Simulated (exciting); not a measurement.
System: Ge, space group Cmmm (No. 65).

The given structure:
```
Ge
1.0
     1.39715   -2.60052    0.00000
     1.39715    2.60052    0.00000
     0.00000    0.00000    2.69823
Ge
1
Direct
  0.50000 0.50000 0.00000
```

Computed with exciting sodium: all-electron LAPW DFT, no spin polarisation; energies at scaled volumes of the given cell, shape and fractions fixed, counted from the fit's minimum, third-order Birch-Murnaghan fit. Level: LDA-Wigner.

| setting | value |
| --- | --- |
| k mesh | 8×8×7 |
| occupations | Gaussian |
| smearing width | 0.136 eV |
| potentials | all electron LAPW+lo, shipped species files |
| program settings | rgkmax 9 |

What does the calculation give for the energy against volume? The volume takes the values 18.43, 18.82, 19.21, 19.61, 20.00, 20.39, 20.78 Å³/atom.

A third-order Birch–Murnaghan fit gives V0 = 18.80 Å³/atom, B0 = 72.1 GPa and B′ = 4.6. The energy is 1.71 meV/atom at volume 18.43 Å³/atom and 39.01 meV/atom at 20.78 Å³/atom; the lowest computed point is at volume 18.82 Å³/atom (0.00 meV/atom), in a single well.

```tsv
volume (Å³/atom)	energy (meV/atom)
18.43	1.71
18.82	0.00
19.21	1.98
19.61	7.17
20.00	15.26
20.39	26.06
20.78	39.01
```

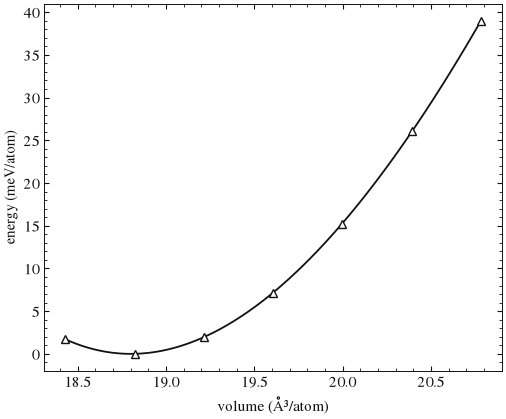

Limits of the calculation: the atomic fractions, and in a volume scan the shape, are frozen while scaling, which makes layered, chain and framework solids too stiff.

Cost: 7 of the runs behind this (LDA-Wigner equation of state) took 24 to 29 s of wall time each (median 25 s), on one thread of AMD EPYC 7R13 (Zen 3). Launch command: `OMP_NUM_THREADS=1 exciting_smp`. The hosts were shared, so the times are rough.
